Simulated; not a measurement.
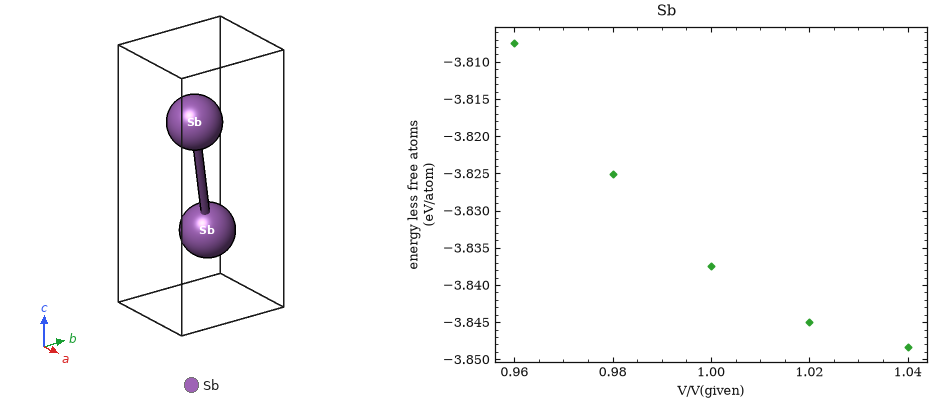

The plot gives the computed energy less free atoms against V/V(given) for Sb, space group P6_3/mmc (No. 194). The conventional cell is drawn beside the plot.

Cell as given: a = 3.369 Å, b = 3.369 Å, c = 5.330 Å, α = 90.00°, β = 90.00°, γ = 120.00°; 2 atoms.

How it was computed, with an electronic-structure code: periodic Kohn-Sham DFT of a crystal at fixed atoms, scaled to the stated factor times the given cell, energy less spherical unpolarised free atoms. Level: PBE.

method all-electron LAPW; relativity scalar; k mesh 12×12×7; occupations Fermi–Dirac; smearing width 0.05 eV; basis error target 0.5 (meV/atom); nucleus Gaussian.

V(given) is 26.20 Å³/atom.

Q: Read off the course of the energy less free atoms.

A: It falls from −3.8074 eV/atom at V/V(given) 0.96 to −3.8483 eV/atom at 1.04.

Keep in mind: no spin-orbit coupling on heavy atoms; the volumes run don't bracket the minimum of the energy, so any equilibrium value is extrapolated; the atomic fractions, and in a volume scan the shape, are frozen while scaling, which makes layered, chain and framework solids too stiff.

The computed values:

```csv
V/V(given),energy less free atoms (eV/atom)
0.96,-3.8074
0.98,-3.8251
1.00,-3.8375
1.02,-3.8450
1.04,-3.8483
```

Cost: 5 timed runs behind this (inputs of 2 atoms) took 16 to 31 s of wall time each (median 19 s), on one thread of AMD EPYC 7R13 (Zen 3). Launch command: `dft run input.yaml --threads 1 --pin off --max-ram 2048MiB --backend cpu --events-out ev --progress --plain --runs-dir out`. The hosts were shared, and the program was a development build.
